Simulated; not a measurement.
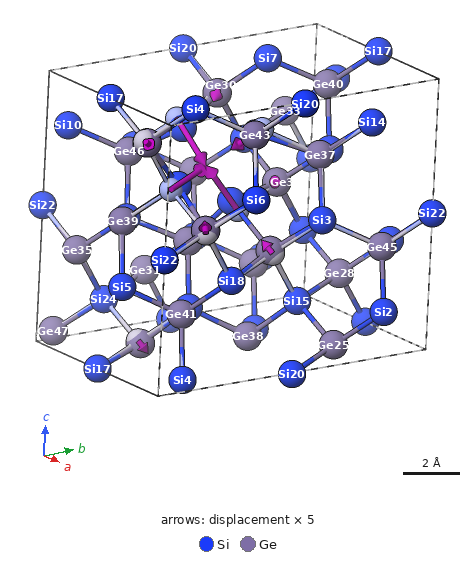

This is a relaxation of a defect cell of composition Si24Ge23. The starting structure is drawn faded, the final one solid; purple arrows show the displacements, magnified 5 times.

The picture is a ball-and-stick view of the cell of the calculation (origin shifted), seen slightly off an axis.

Case: Ge vacancy (site b), charge +0, atoms relaxed at the host's cell.

Computed with DFT PBE, scalar-relativistic, plane waves, PAW. Set-up: plane-wave cutoff 420 eV; k-point mesh 2 × 2 × 2; occupations gaussian; smearing width 0.02 eV; mesh shifted by (0.5, 0.5, 0.5); no spin polarisation; atoms relaxed in a fixed cell; force threshold 0.025 eV/Å; at most 45 steps.

Question: Describe the change and its energy.

Answer: The largest moves, 0.47 Å, are those of Si atoms. By element the largest moves are Si 0.47 Å, Ge 0.13 Å. The lattice vectors keep their values. Some distances before and after: Ge–Si 2.419 → 2.516 Å, Ge–Si 2.437 → 2.506 Å, Ge–Si 2.419 → 2.475 Å, Ge–Si 2.419 → 2.446 Å. Bond angles that change, for instance: Ge–Si–Ge 109.2° → 97.6°, Si–Ge–Si 109.2° → 119.9°, Ge–Si–Ge 109.8° → 99.7°. Over 5 geometry steps the energy falls by 0.458 eV per cell of the calculation. Largest force component: 0.53 eV/Å at the start, 0.015 eV/Å at the end. Cost: 3 min on 4 threads of Arm Neoverse V2 (shared host), peak memory 2.6 GiB.
